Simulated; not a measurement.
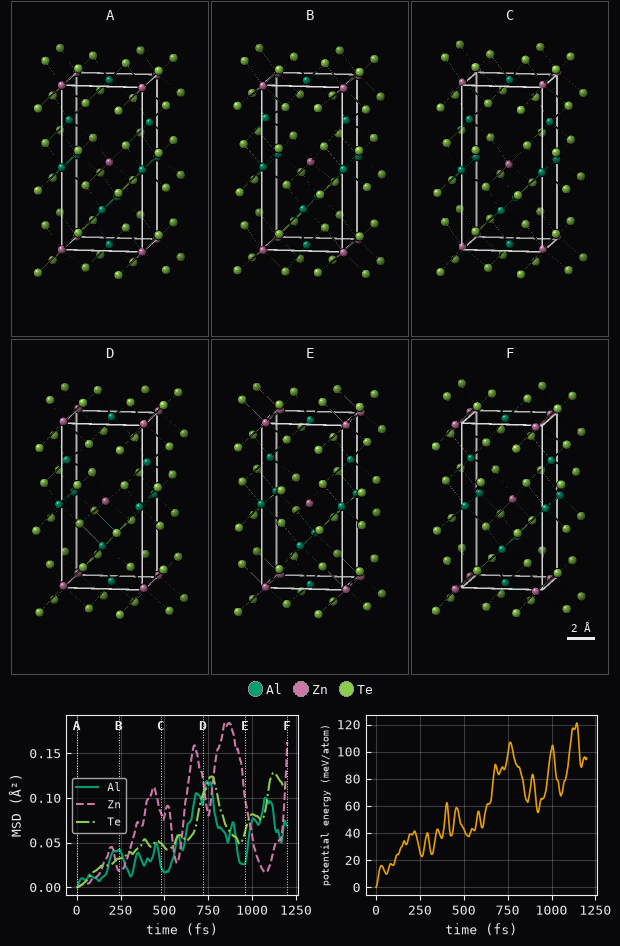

A Born-Oppenheimer molecular dynamics run of a 14-atom cell of Al$_{2}$ZnTe$_{4}$ (set up in I-4), 1.20 ps long. The cell was cut from the crystal with space group I-4. Frames (A at 0 fs, B at 240 fs, C at 480 fs, D at 720 fs, E at 960 fs, F at 1.20 ps) and the history of the run. A ball-and-stick model of the simulation cell, seen slightly off an axis. Bonds to atoms that aren't drawn are left out.

These are results of an electronic-structure code, DFT PBE, scalar-relativistic, plane waves, PAW, not measurements. Settings: plane-wave cutoff 420 eV; k-point mesh 2 × 2 × 1; Fermi-Dirac smearing 0.1 eV; volume 1.1 times that of the reference cell; Langevin thermostat (NVT); set temperature 300 K, then to 900 K over 600 steps; time step 2 fs; friction 0.02 per fs.

The input:
```yaml
crystal:
  lattice:
    - [6.106969, 0.0, 0.0]
    - [0.0, 6.106969, 0.0]
    - [0.0, 0.0, 12.438975]
  atoms:
    - { symbol: Al, position: [0.0, 0.0, 0.5] }
    - { symbol: Al, position: [0.0, 0.5, 0.25] }
    - { symbol: Zn, position: [0.0, 0.0, 0.0] }
    - { symbol: Te, position: [0.25, 0.25, 0.125] }
    - { symbol: Te, position: [0.75, 0.25, 0.375] }
    - { symbol: Te, position: [0.25, 0.25, 0.625] }
    - { symbol: Te, position: [0.25, 0.75, 0.375] }
    - { symbol: Al, position: [0.5, 0.5, 0.0] }
    - { symbol: Al, position: [0.5, 0.0, 0.75] }
    - { symbol: Zn, position: [0.5, 0.5, 0.5] }
    - { symbol: Te, position: [0.75, 0.75, 0.625] }
    - { symbol: Te, position: [0.25, 0.75, 0.875] }
    - { symbol: Te, position: [0.75, 0.75, 0.125] }
    - { symbol: Te, position: [0.75, 0.25, 0.875] }
basis:
  ecutwfc: 420.0
kpoints:
  mp_grid: { grid: [2, 2, 1] }
hamiltonian:
  xc: pbe
scf:
  occupations: { method: fermi_dirac, width: 0.1 }
  lower_state_search: "off"
md:
  timestep: 2
  n_steps: 600
  ensemble: nvt_langevin
  temperature: 300.0
  initial_velocities: maxwell_boltzmann
  seed: 886676
  friction: 0.02
  temperature_schedule: [{ n_steps: 600, end_temperature: 900.0 }]
```

Launched with:
```bash
dft run input.yaml --threads 2 --pin off --max-ram 5120MiB --backend cpu --events-out ev --progress --plain --runs-dir out
```

What do the frames and curves show?

Answer. In the second half of the run the atoms are, in the root-mean-square, this far from where they began (common drift taken out): Zn 0.32 Å, Te 0.29 Å, Al 0.27 Å. That is small against the typical shortest distance between atoms in the first frame, about 2.7 Å: the atoms vibrate about their sites and the arrangement holds. Under the programmed temperature the kinetic temperature goes from 261 K (first eighth) to 860 K (last eighth), with a peak of 1144 K. The potential energy in the second half lies on average 83.0 meV per atom above the first frame.

The run took 48 min on 2 threads of Arm Neoverse V1, with other jobs on the host, peak memory 1.1 GiB.
